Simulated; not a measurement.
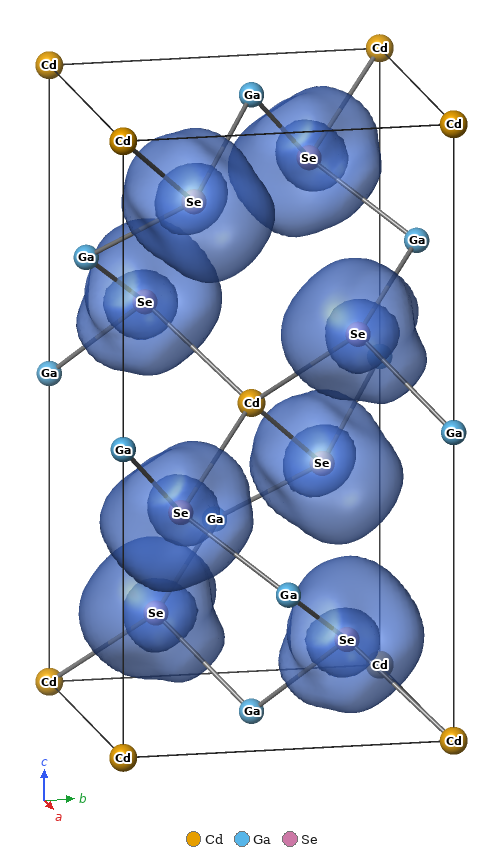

*CdGa₂Se₄. Isosurface of the electron localisation function at 0.7 (blue), seen slightly off an axis. Only the valence region is drawn (cores and ρ < 0.01 e/Å³ removed). Sticks mark near contacts.*

Space group I-4; computed pressure about −2 GPa in this cell.

Computed with DFT r2SCAN, scalar-relativistic, plane waves, PAW.

In a PAW calculation such maps are meaningful between the atoms, not at the nuclei.

**Describe the localisation domains.**

The ELF exceeds this value in eight regions on Se in which the atom's valence shell and bonds are merged, counted in one cell of 14 atoms. Regions shared between cells count once.

Values along some short contacts:
Ga–Se (2.46 Å): the ELF is about 0.70 at the midpoint. Cd–Se (2.68 Å): the ELF is about 0.40 at the midpoint and 0.15 at its lowest between the atoms.

**Metal or insulator at this level of theory?**

It is gapped, with a Kohn–Sham gap of 1.8 eV at the computed k-points, an upper bound to the gap of this method.

Run time: the r2SCAN single point behind this (7 atoms in its input) took 9.2 min of wall time on 2 threads of Arm Neoverse V1, with a peak memory of 2.8 GiB. The host was shared, so the time is rough. The program was a development build.
